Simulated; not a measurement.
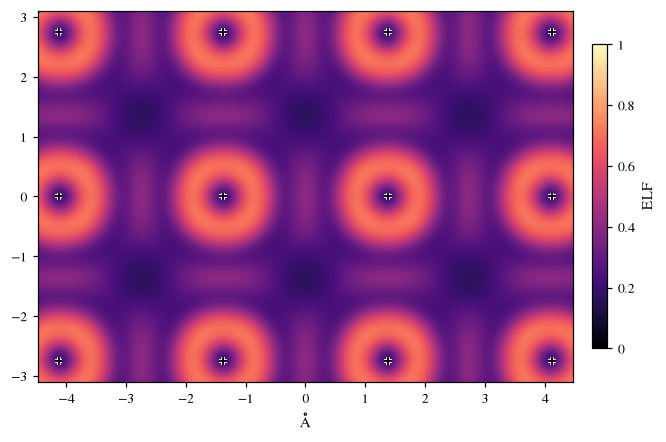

The ELF on a plane through atoms (crosses mark nuclei in the plane).

The calculation used DFT r2SCAN, scalar-relativistic, plane waves, PAW.

Candidates:
A. NbRu, a = 3.10 Å, b = 3.10 Å, c = 3.34 Å, α = 90.00°, β = 90.00°, γ = 90.00°. Space group P4/mmm; changed on purpose from its base cell (strain -0.025 along x and y, +0.050 along z, atoms carried along); computed pressure about −5 GPa in this cell; computed without spin polarisation.
B. Os, a = 2.75 Å, b = 2.75 Å, c = 4.07 Å, α = 90.00°, β = 90.00°, γ = 90.00°. Space group I4/mmm; changed on purpose from its base cell (strain +0.0450 x Voigt [1, 0, 0, 0, 0, 0], atoms carried along); computed pressure about −30 GPa in this cell; computed without spin polarisation.

### Which system is this?

Candidate B: Os on the (001) plane of the conventional cell, which holds Os. Os–Os (2.75 Å): the ELF is about 0.40 at the midpoint.

Timing: of two timed runs behind this (r2SCAN single point), the shorter took 8.2 s of wall time and the longer 18 s, on one thread of Intel Xeon 6975P-C (Granite Rapids). The hosts were shared, and the program was a development build.
